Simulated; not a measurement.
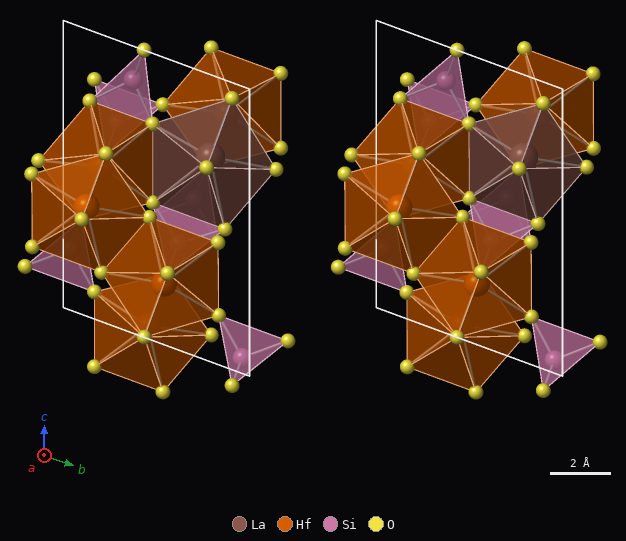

Two geometries of a defect cell of composition LaHf5Si6O24, drawn at one scale. One is the start of a relaxation, the other its converged end. Style: polyhedral. Shown: the cell of the calculation (origin shifted), along the a axis.

Level of theory: DFT PBE, scalar-relativistic, plane waves, PAW. Set-up: plane-wave cutoff 420 eV; k-point mesh 2 × 2 × 2; occupations gaussian; smearing width 0.02 eV; collinear spin; atoms relaxed in a fixed cell; force threshold 0.03 eV/Å; at most 40 steps.

Q: Which one is relaxed?

A: The left one is the relaxed one. The energy falls by 1.804 eV per cell of the calculation in 5 accepted moves (6 points after the start). The largest force component goes from 3.8 to 0.011 eV/Å. 1 step only repeated the SCF at the same geometry. The largest moves, 0.19 Å, are those of O atoms. Largest moves by element: O 0.19 Å, Si 0.08 Å, Hf 0.06 Å. La stays in place. The cell stays as it was. Among the contacts that change: La–O 2.276 → 2.459 Å, La–O 2.139 → 2.234 Å, La–Si 3.007 → 3.088 Å, Hf–O 2.276 → 2.240 Å. Among the angles between lasting bonds that change: O–Si–O 96.7° → 87.6°, O–Si–O 96.7° → 104.7°, Hf–O–Si 149.5° → 156.9°. Cost: 51 s on 8 threads of Arm Neoverse V2 (shared host), peak memory 2.5 GiB.

Limits of the set-up: the k-point mesh may be coarse for a cell with partly filled bands; the periodic images lie only 6.6 Å apart, so the values are limited by the cell's size.
